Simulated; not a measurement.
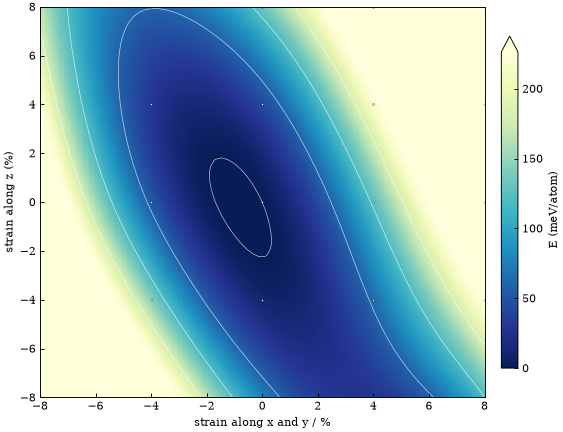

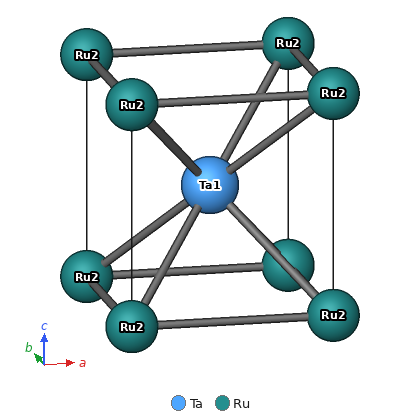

Energy landscape of TaRu (P4/mmm, No. 123; 2 atoms in the cell). The cell is strained homogeneously, by one strain along x and y and another along z, with fractional coordinates fixed (x along [1 0 0], z along [0 0 1] of the conventional cell). First axis: strain along x and y. Second axis: strain along z. Grid: 5 × 5 points. Points are written as (first, second). Energies are in meV/atom, from the lowest grid point. The reference cell is the one listed in the database, not relaxed at this level. The calculation used an electronic-structure code, DFT PBEsol, scalar-relativistic, plane waves, PAW. Settings: cutoff 420 eV, k-mesh 16×16×14 in the order of the run's cell vectors, gaussian smearing 0.15 eV, no spin polarisation.

The picture shows a smooth colour map with a few white contour lines, dots at the grid points, one colour for all values above the top of the scale. Between grid points the surface is interpolated. The second picture is the structure at the lowest point

What does the map say about the system?

Answer. The lowest grid point is at (0 %, 0 %). It is the only kind of minimum in the scanned range. The highest grid point, (−8 %, −8 %), lies 828 meV/atom above the lowest.

The values on the grid:

| strain along z ↓, strain along x and y → | −8 | −4 | 0 | 4 | 8 |
| --- | --- | --- | --- | --- | --- |
| 8 | 171 | 61 | 132 | 351 | 678 |
| 4 | 232 | 31 | 43 | 219 | 514 |
| 0 | 347 | 55 | 0 | 125 | 369 |
| −4 | 541 | 146 | 12 | 65 | 236 |
| −8 | 828 | 315 | 78 | 28 | 119 |
